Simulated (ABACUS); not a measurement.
NaI

Input

```
INPUT_PARAMETERS
suffix              NaI
calculation         scf
basis_type          lcao
pseudo_dir          ./
orbital_dir         ./
symmetry            1
dft_functional      pbe
ecutwfc             100
pseudo_rcut         10
nspin               1
nbands              12
ks_solver           genelpa
smearing_method     fd
smearing_sigma      0.00367493
scf_thr             1e-07
scf_nmax            100
mixing_type         broyden
mixing_beta         0.7
cal_force           1
cal_stress          1
out_mul             1
out_chg             1
out_pot             2
out_elf             1
```

Run with:

```sh
OMP_NUM_THREADS=1 mpirun -np 4 abacus > log
```

Below, planes, directions and counts refer to the conventional cell (a = 6.47 Å, b = 6.47 Å, c = 4.58 Å, α = 90.00°, β = 135.00°, γ = 90.00°).

Space group Cm (the symbol depends on the tolerance); changed on purpose from its base cell (atoms moved at random by about 0.05 A).

These are results of Kohn-Sham DFT of a periodic cell, PBE, PseudoDojo NC SR 0.4.1 PBE standard (ABACUS), not measurements.

Q: Predict the electron localisation function between the atoms.

A: Na–I (3.23 Å): the ELF is about 0.65 at the midpoint (a largely ionic contact).

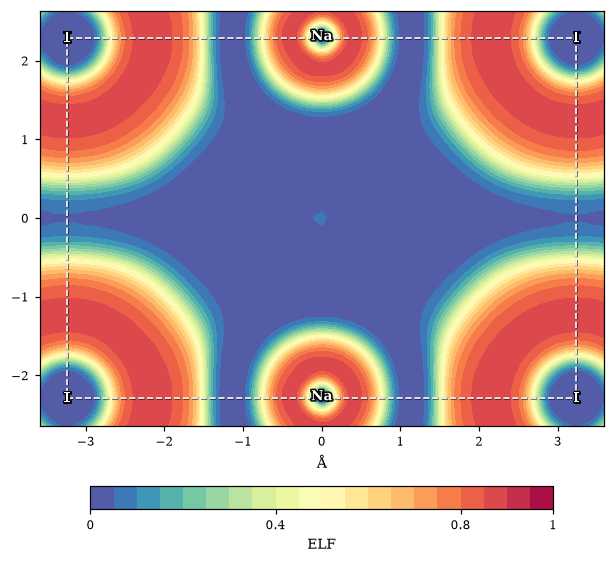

Computed electron localisation function on the (100) plane of the conventional cell. 

Time and hardware: the PBE single point behind this (2 atoms in its input) took 8.2 s (wall time) on 4 MPI ranks of AMD EPYC 7B13 (Zen 3). The host was shared with other jobs.
